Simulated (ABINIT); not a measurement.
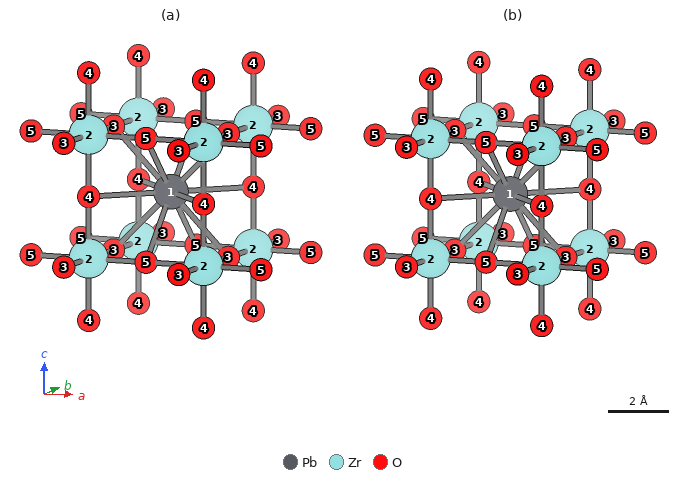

The structure of crystalline ZrPbO3 (set up in Pm-3m) before (left) and after (right) a relaxation, at one scale.

A ball-and-stick model of the cell of the calculation, seen slightly off an axis.

The run lets cell and atoms move.

The calculation used Kohn-Sham DFT of a periodic cell, LDA, HGH LDA (ABINIT).

The input:
```
pp_dirpath "./"
pseudos "Pb.hgh, Zr.hgh, O.hgh"

acell 3*1.0
rprim
     7.9537306469     0.0000000000     0.0000000000
     0.0000000000     7.9537306469     0.0000000000
     0.0000000000     0.0000000000     7.9537306469
ntypat 3
znucl 82 40 8
natom 5
typat 1 2 3 3 3
chkprim 0
chksymtnons 0
tolsym 1.0e-6
xred
            1/2            1/2            1/2
            0.0            0.0            0.0
            0.0            1/2            0.0
            0.0            0.0            1/2
            1/2            0.0            0.0

ecut 2993.252487 eV
ecutsm 0.5

kptopt 1
ngkpt 4 4 4
nshiftk 1
shiftk 0.0 0.0 0.0

ixc 7

nband 17
occopt 3
tsmear 0.05 eV

nstep 80
tolvrs 1.0e-12

iomode 3
prteig 0
prtebands 0
prtwf 0
prtden 0

ionmov 2
optcell 2
ntime 50
tolmxf 2.0e-5
dilatmx 1.08
```

Command:
```bash
abinit run.abi > log 2>&1
```

### Describe what moved and what it gained.

The run was cut off at its time limit before it had confirmed the relaxation, so the last structure need not be the relaxed one. The atoms keep their places relative to the cell (all moves are under 0.005 Å). The volume changes by −9.7 %, with a = b = c 4.209 → 4.068 Å (−3.3 %). Some distances before and after: Pb1–O3 2.976 → 2.877 Å, Zr2–O3 2.104 → 2.034 Å. The space group stays Pm-3m (No. 221). After 3 geometry steps the energy has fallen by 68.5 meV per atom. All forces vanish by symmetry, so only the cell relaxes. Pressure: −13.83 GPa at the start and −0.08 GPa at the end. Cost: 25 min on 1 thread of Arm Neoverse N1, with other jobs on the host, peak memory 0.32 GiB.
